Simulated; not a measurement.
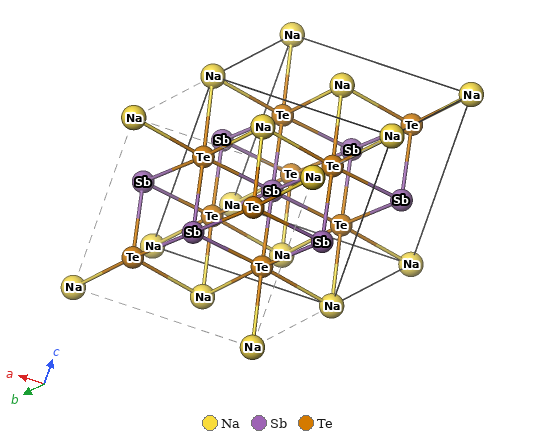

An orthographic ball-and-stick view of the structure, from a general direction. The drawing covers 1×2×1 cells, and the solid lines enclose one conventional unit cell. Cell: a = 7.690 Å, b = 4.259 Å, c = 7.484 Å, α = 90.00°, β = 110.28°, γ = 90.00°.

Describe the arrangement of the atoms.

The stoichiometry is NaSbTe$_{2}$. The symmetry is that of C2/m (No. 12), on a base-centred monoclinic lattice. It has 8 atoms to the cell (2 Na, 2 Sb, 4 Te). The coordination shell of Na holds six Te in an octahedral arrangement at about 3.1 Å. Each Sb atom is coordinated by six Te in an octahedral arrangement at about 3.0 to 3.1 Å. Te is surrounded by three Na and three Sb in an octahedral arrangement (about 3.1 Å to Na, 3.0 to 3.1 Å to Sb). With all bonds counted the structure is a three-dimensional framework. Leaving out the bonds to Na, what remains is SbTe2 layers parallel to (001).

It goes back to a structure listed in the Materials Project. The cell was then strained or its atoms displaced on purpose. It was run through an electronic-structure code as a DFT input.

At this level of theory the cell isn't at rest (compressed, at 5 GPa), so its distances can differ from those at equilibrium, the more so the softer the solid.

Run time: the PBE single point behind this (4 atoms in its input) took 76 s (wall time) on one thread (processor not recorded). The program was a development build.
